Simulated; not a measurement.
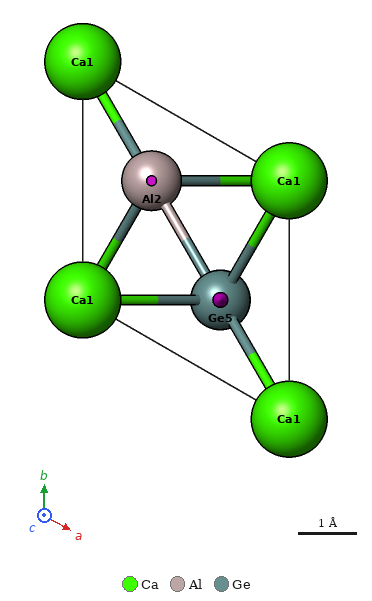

A relaxation of a crystal of CaAl2Ge2 (set up in P-3m1). The starting structure is drawn; purple arrows show the displacements (the part carried along by the change of the cell is left out), 30 times their true length.

Style: ball-and-stick. Shown: the cell of the calculation, along the c axis.

Computed with an electronic-structure code, DFT PBE, scalar-relativistic, plane waves, PAW. (plane-wave cutoff 420 eV; k-point mesh 12 × 12 × 6; occupations gaussian; smearing width 0.1 eV; no spin polarisation; cell and atoms relaxed; force threshold 0.005 eV/Å; at most 80 steps)

What did the optimiser do to the structure, and how much energy did it gain?

Answer. The largest moves relative to the cell, 0.023 Å, are those of Ge atoms. Largest moves by element: Ge 0.023 Å, Al 0.007 Å. Ca stays in place. The drawn cell changes as follows: a = b 4.176 → 4.205 Å (+0.7 %), c 7.177 → 7.160 Å (−0.2 %); the volume changes by +1.1 %. Among the contacts that change: Al–Ge 2.534 → 2.558 Å, Al–Ge 2.635 → 2.645 Å. The space group stays P-3m1 (No. 164). After 3 accepted moves (4 points after the start) the energy has fallen by 1.9 meV per atom. Largest force component: 0.18 eV/Å at the start, 0.0016 eV/Å at the end. Pressure: 1.00 GPa at the start and 0.00 GPa at the end. The SCF was repeated once at an unchanged geometry on a basis and grid sized afresh for the cell, which shifted the energy by less than 0.05 meV per atom at most.

A run of the PBE cell relaxation behind this (5 atoms in its input) needed 52 s (wall time) on one thread of Intel Xeon Platinum 8488C (Sapphire Rapids), with a peak memory of 0.56 GiB. Launch command: `dft run input.yaml --threads 1 --pin off --max-ram 3072MiB --backend cpu --events-out ev --progress --plain --runs-dir out`. The host was shared with other jobs. The program was a development build.
